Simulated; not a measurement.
Si2Mo: several calculations on one system

**1. Relaxation**

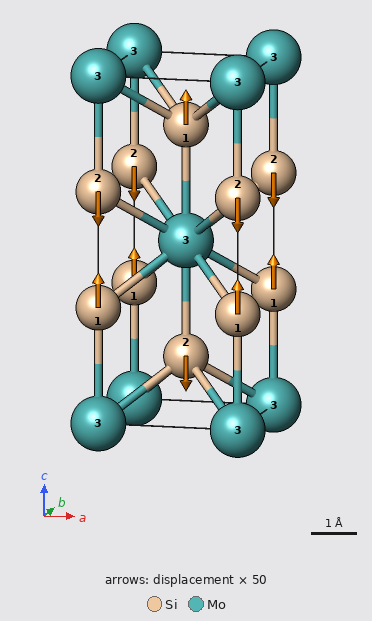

This is a relaxation of crystalline Si₂Mo (set up in I4/mmm). The starting structure is drawn; orange arrows show the displacements (the part carried along by the change of the cell is left out), 50 times their true length.

A ball-and-stick model of the conventional cell (2 times the calculation's cell), seen slightly off an axis. Lengths and directions refer to the drawn axes.

Theory: DFT PBEsol, scalar-relativistic, plane waves, PAW.

Input file:
```yaml
crystal:
  lattice:
    - [-1.6, 1.6, 3.9305]
    - [1.6, -1.6, 3.9305]
    - [1.6, 1.6, -3.9305]
  atoms:
    - { symbol: Si, position: [0.333, 0.333, 0.0] }
    - { symbol: Si, position: [0.667, 0.667, 0.0] }
    - { symbol: Mo, position: [0.0, 0.0, 0.0] }
basis:
  ecutwfc: 420
kpoints:
  mp_grid: { grid: [18, 18, 18] }
hamiltonian:
  xc: pbesol
scf:
  occupations: { method: gaussian, width: 0.1 }
output:
  forces: true
  stress: true
  eigenvalues: true
  write_density: true
  write_potential: true
  elf: true
  volumetric_format: npy
relax:
  adjacent_minimum: "off"
  f_tol: 0.005
  max_steps: 80
  cell: { stress_tol: 0.05 }
```

Run as
```bash
dft run input.yaml --threads 1 --pin off --max-ram 2560MiB --backend cpu --events-out ev --progress --plain --runs-dir out
```

What happened in the run?

The largest moves relative to the cell, 0.016 Å, are those of Si1 and Si2. Si2 goes along −c. Mo stays in place. The drawn cell changes as follows: a = b 3.200 → 3.190 Å (−0.3 %), c 7.861 → 7.821 Å (−0.5 %); the volume changes by −1.1 %. Near-neighbour distances that change, for instance: Si1–Mo3 2.616 → 2.599 Å. The space group stays I4/mmm (No. 139). The energy falls by 9.6 meV per cell of the calculation in 3 accepted moves (4 points after the start). Largest force component: 0.33 eV/Å at the start, 0.0016 eV/Å at the end. The pressure goes from −2.74 to −0.01 GPa. At 1 point the geometry stayed and the basis and grid were re-selected for the new cell (energy shift of 0.1 meV per cell of the calculation at most each time).

**2. Relaxation**

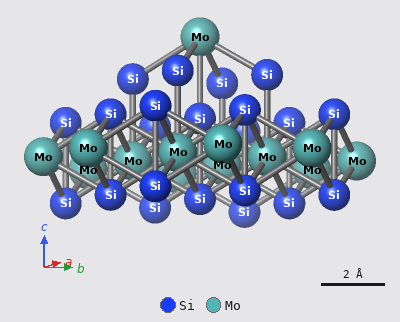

This is the input geometry for a relaxation of a slab of composition Si2Mo (cut from the I4/mmm phase). A ball-and-stick model of the atoms within 5.8 Å of the atom that moves most (axes of the 2 × 3 repeat of the cell, outlined in the plane, without the vacuum), seen from a free direction.

Case: (0 0 1) slab, atoms relaxed. The slab is the (0 0 1) face of Si2Mo.

Computed with an electronic-structure code, DFT PBEsol, scalar-relativistic, plane waves, PAW.

Input
```yaml
crystal:
  lattice:
    - [3.1900701696, 0.0, 0.0]
    - [0.0, 3.1900701696, 0.0]
    - [0.0, 0.0, 25.4015074039]
  atoms:
    - { symbol: Si, position: [0.0, 0.0, 0.295258068] }
    - { symbol: Mo, position: [0.5, 0.5, 0.3460448847] }
    - { symbol: Si, position: [0.0, 0.0, 0.3968317014] }
    - { symbol: Si, position: [0.5, 0.5, 0.4492131833] }
    - { symbol: Mo, position: [0.0, 0.0, 0.5] }
    - { symbol: Si, position: [0.5, 0.5, 0.5507868167] }
    - { symbol: Si, position: [0.0, 0.0, 0.6031682986] }
    - { symbol: Mo, position: [0.5, 0.5, 0.6539551153] }
    - { symbol: Si, position: [0.0, 0.0, 0.704741932] }
basis:
  ecutwfc: 420
kpoints:
  mp_grid: { grid: [11, 11, 1] }
hamiltonian:
  xc: pbesol
scf:
  occupations: { method: gaussian, width: 0.1 }
output:
  forces: true
  eigenvalues: true
  write_density: true
  write_potential: true
  elf: true
  volumetric_format: npy
relax:
  adjacent_minimum: "off"
  f_tol: 0.02
  max_steps: 60
efield:
  axis: 3
  dipole_correction: true
  ramp_width: 0.04
```

Launched with:
```bash
dft run input.yaml --threads 1 --pin off --max-ram 2560MiB --backend cpu --events-out ev --progress --plain --runs-dir out
```

Question: Where does the relaxation end?

Answer: The largest moves relative to the structure's centre, 0.10 Å, are those of Si1 and Si9. Si1 goes along the normal (+c). By element the largest moves are Si 0.10 Å, Mo 0.03 Å. The lattice vectors keep their values. Among the contacts that change: Si1–Si3 2.580 → 2.493 Å, Mo2–Si4 2.621 → 2.581 Å, Si1–Mo2 2.599 → 2.560 Å, Si3–Mo5 2.621 → 2.603 Å. Among the angles between lasting bonds that change: Mo2–Si1–Mo2 120.5° → 123.5°. The energy falls by 64.7 meV per cell of the calculation in 3 accepted moves (4 points after the start). Largest force component: 0.61 eV/Å at the start, 0.0061 eV/Å at the end. 1 step only repeated the SCF at the same geometry. Cost: 5.3 min on 1 thread of Arm Neoverse N1, with other jobs on the host, peak memory 0.54 GiB.

After the run, drawn alike:

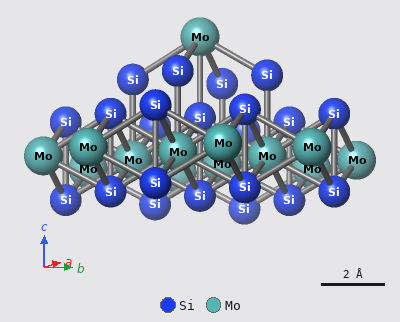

**3. A change**

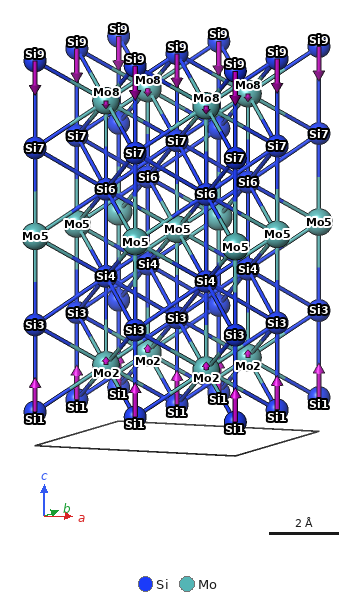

A (0 0 1) slab of Si2Mo as cut from the relaxed bulk. The purple arrows show how the atoms are displaced, magnified 10 times. A ball-and-stick model of the 2 × 2 repeat of the cell, outlined in the plane, without the vacuum, seen slightly off an axis.

Method: DFT PBEsol, scalar-relativistic, plane waves, PAW. Settings: plane-wave cutoff 420 eV; occupations gaussian; smearing width 0.1 eV; no spin polarisation. The k-mesh is chosen for each cell (11×11×9, 11×11×1).

### What was done to the structure, and with what result?

The atoms of the slab are relaxed at the bulk's in-plane cell. The surface energy (mean of the two faces) falls from 2.68 to 2.63 J/m². The top spacing, between the Si and Mo planes, goes from 1.29 to 1.21 Å (−6.1 %), the bottom one (Si to Mo) from 1.29 to 1.21 Å (−6.1 %). The work function of the top face goes from 4.54 to 4.47 eV. The cell stays as it was. The largest moves relative to the structure's centre, 0.10 Å, are those of Si1 and Si9. Si1 goes along the normal (+c). Largest moves by element: Si 0.10 Å, Mo 0.03 Å. Near-neighbour distances before and after: Si–Si 2.580 → 2.493 to 2.607 Å, Mo–Si 2.621 → 2.581 to 2.603 Å, Mo–Si 2.599 → 2.560 to 2.605 Å, Si–Si 2.619 → 2.603 Å.
